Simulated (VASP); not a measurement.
## CuPd: 7 runs along one coordinate

System: CuPd (2 atoms in the cell).
Method: Kohn-Sham DFT of a periodic cell, PBEsol, VASP PAW PBE potentials, recommended, no spin polarisation (VASP 6.6.1).

The 7 runs differ only in the geometry, by an even scaling of the cell at fixed fractional positions. The structure derives from a Materials Project entry.

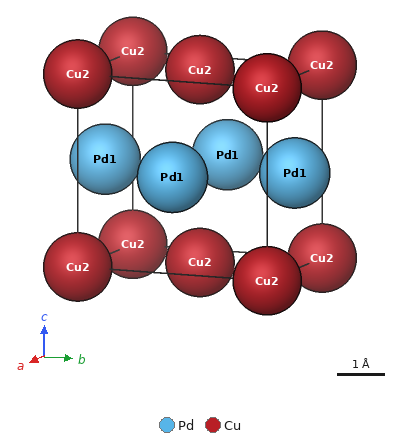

Figure 1. The structure of run 4 (spheres-only view of the cell 2 times as large as that of the calculation, set on its symmetry axes, seen slightly off an axis; atoms are numbered from 1 in the order of the input). An atom can appear more than once, as a periodic image.

**INCAR of run 4**
```
  PREC = Accurate
  ENCUT = 520
  EDIFF = 1E-7
  ISMEAR = -1
  SIGMA = 0.05
  LREAL = F
  LASPH = T
  NELM = 80
  ALGO = Normal
  ISIF = 2
  LWAVE = F
  LCHARG = T
  GGA = PS
  LELF = T
  LVHAR = T
  NBANDS = 18
```

**KPOINTS of run 4**
```
Automatic mesh
0
Gamma
  11 11 7
```

**POSCAR of run 4**
```
CuPd
1.0
    1.5173270000     -2.1969700000      0.0000000000
    1.5173270000      2.1969700000      0.0000000000
    0.0000000000      0.0000000000      4.1879990000
Pd Cu
1 1
Direct
    0.5000000000      0.5000000000      0.5000000000
    0.0000000000      0.0000000000      0.0000000000
```

Command:
```bash
cat potpaw_PBE.64/Pd/POTCAR potpaw_PBE.64/Cu/POTCAR > POTCAR
mpirun -np 1 vasp_std > vasp.out
```

Lattice vectors (Å) and fractional positions of run 4:
```
   1.517327   -2.196970    0.000000
   1.517327    2.196970    0.000000
   0.000000    0.000000    4.187999
Pd  0.500000  0.500000  0.500000
Cu  0.000000  0.000000  0.000000
```

Run 3 has the same physical settings and fractional positions; its lattice vectors (Å) are:
```
   1.507143   -2.182225    0.000000
   1.507143    2.182225    0.000000
   0.000000    0.000000    4.159891
```

**Results, with one run withheld**

```csv
run,volume per atom (Å³),"free energy per atom, from the lowest run given (meV)",pressure (GPa)
1,13.123,0.00,1.57
2,13.402,0.42,−2.21
3,13.682,?,?
4,13.961,18.77,−8.29
5,14.240,35.29,−10.92
6,14.519,55.89,−13.13
7,14.798,80.07,−15.05
```

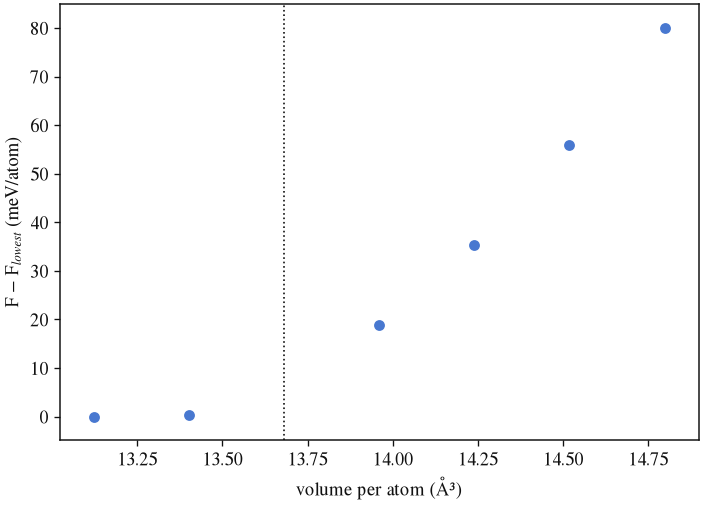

Figure 2. Free energy per atom of the runs given; the dotted line marks run 3.

Fit the runs given and predict run 3.

A cubic polynomial in V^(−2/3) (the Birch–Murnaghan form), fitted to the 6 runs given, misses them by at most 0.01 meV per atom. With x = V^(−2/3) − 0.17227 Å⁻², it reads F = 20.061 − 6410.8 x + 4.8573e+05 x² + 1.739e+06 x³ (meV per atom). At run 3 it gives 6.94 meV per atom, and the run itself gives 6.93. The slope of the fit gives a pressure −dF/dV of −5.34 GPa there, and the run prints −5.43 GPa. The two needn't agree exactly: the fit is approximate, and the printed stress carries an error of its own. The fit has its minimum at 13.243 Å³ per atom, where V d²F/dV² gives 178 GPa. Cell shape and fractional positions are held, so this is the stiffness under even scaling; the relaxed bulk modulus wasn't computed.

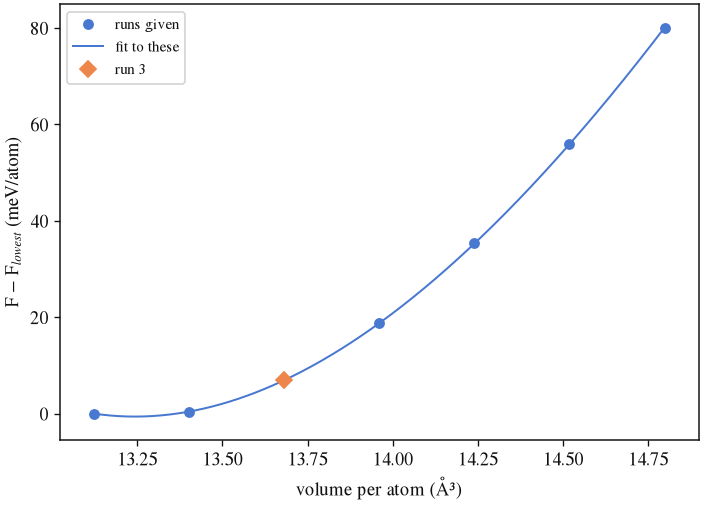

Figure 3. The fit and the withheld run.

**OSZICAR and lines of OUTCAR (run 3)**
```
N       E                     dE             d eps       ncg     rms          rms(c)
DAV:   1     0.114400389758E+03    0.11440E+03   -0.10288E+04  5710   0.163E+03
DAV:   2    -0.752072647755E+01   -0.12192E+03   -0.11364E+03  5242   0.278E+02
DAV:   3    -0.119196381445E+02   -0.43989E+01   -0.42427E+01  6050   0.635E+01
DAV:   4    -0.119902806043E+02   -0.70642E-01   -0.70587E-01  6656   0.649E+00
DAV:   5    -0.119928416505E+02   -0.25610E-02   -0.25609E-02  7056   0.128E+00    0.145E+01
DAV:   6    -0.143294646120E+02   -0.23366E+01   -0.32168E+01  5746   0.190E+02    0.127E+01
DAV:   7    -0.104398762025E+02    0.38896E+01   -0.87722E+00  6646   0.798E+01    0.343E+00
DAV:   8    -0.103038234318E+02    0.13605E+00   -0.71568E-01  6846   0.255E+01    0.179E+00
DAV:   9    -0.103106673341E+02   -0.68439E-02   -0.70329E-02  8026   0.695E+00    0.112E+00
DAV:  10    -0.103024661293E+02    0.82012E-02   -0.10669E-01  6544   0.125E+01    0.592E-01
DAV:  11    -0.102979247091E+02    0.45414E-02   -0.12670E-02  6486   0.458E+00    0.432E-02
DAV:  12    -0.102979726495E+02   -0.47940E-04   -0.46456E-04  5904   0.217E-01    0.583E-02
DAV:  13    -0.102979428886E+02    0.29761E-04   -0.51476E-05  7724   0.262E-01    0.224E-02
DAV:  14    -0.102979380219E+02    0.48667E-05   -0.23710E-05  6892   0.171E-01    0.387E-03
DAV:  15    -0.102979379440E+02    0.77875E-07   -0.21310E-06  7998   0.364E-02    0.209E-03
DAV:  16    -0.102979378178E+02    0.12620E-06   -0.88206E-08  3058   0.865E-03    0.138E-03
DAV:  17    -0.102979378668E+02   -0.49068E-07   -0.76581E-08  2924   0.104E-02
   1 F= -.10297938E+02 E0= -.10292983E+02  d E =-.990923E-02
[... from OUTCAR:]
  free energy    TOTEN  =       -10.29793787 eV
  energy without entropy =      -10.28802864  energy(sigma->0) =      -10.29298325
 E-fermi :   8.0239     XC(G=0): -12.9675     alpha+bet :-14.7932
  free  energy   TOTEN  =       -10.2979378668 eV
  energy  without entropy=      -10.2880286413  energy(sigma->0) =      -10.29298325
```

Wall times with 2 atoms in the input: PBEsol equation of state (6 runs), 52 to 70 s each; PBEsol single point, 75 s. They ran on one MPI rank of Intel Xeon Platinum 8488C (Sapphire Rapids). The times give a sense of scale, and aren't a controlled comparison. The hosts were shared with other jobs, which can slow a run.
